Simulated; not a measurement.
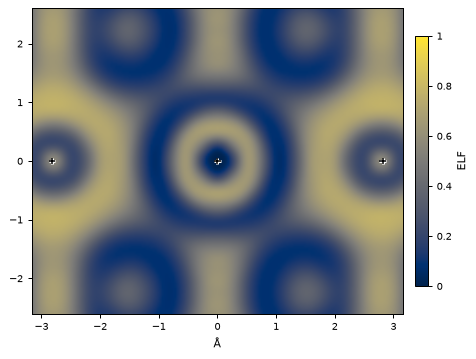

The electron localisation function on a plane through atoms (crosses mark nuclei in the plane).

Computed with an electronic-structure code, DFT r2SCAN, scalar-relativistic, plane waves, PAW.

Candidates:
A. Ti$_{3}$Si, a = 5.63 Å, b = 5.63 Å, c = 4.50 Å, α = 90.00°, β = 90.00°, γ = 120.00°. Space group P6₃/mmc; a structure from a database of computed crystals, not necessarily the ambient phase; started from the database_194 prototype, which need not be the ambient phase; computed without spin polarisation.
B. CdAu, a = 3.25 Å, b = 3.25 Å, c = 3.25 Å, α = 90.00°, β = 90.00°, γ = 90.00°. Space group Pm-3m; changed on purpose from its base cell (volume × 0.91); computed pressure about 13 GPa in this cell; computed without spin polarisation.
C. MnV, a = 2.74 Å, b = 2.74 Å, c = 2.74 Å, α = 90.00°, β = 90.00°, γ = 90.00°. Space group Pm-3m; computed pressure about 40 GPa in this cell; the program warned that a starting moment wasn't kept; spin-polarised, but the moments vanished.

### Which system is this?

Candidate A: Ti$_{3}$Si on the (010) plane of the conventional cell, which holds Ti and Si. Ti–Si (2.82 Å): the ELF peaks at about 0.70 in the valence shell of Si, 1.0 Å from its nucleus, and is about 0.40 at the midpoint.

Time and hardware: 3 timed runs behind this (inputs of 2 to 8 atoms) took 10 s to 5 min of wall time each, on one thread of Arm Neoverse V1. For example: r2SCAN single point (2 atoms), 10 s; r2SCAN cell relaxation (8 atoms), 5 min. The times give a sense of scale, and aren't a controlled comparison. The hosts were shared, and the program was a development build.
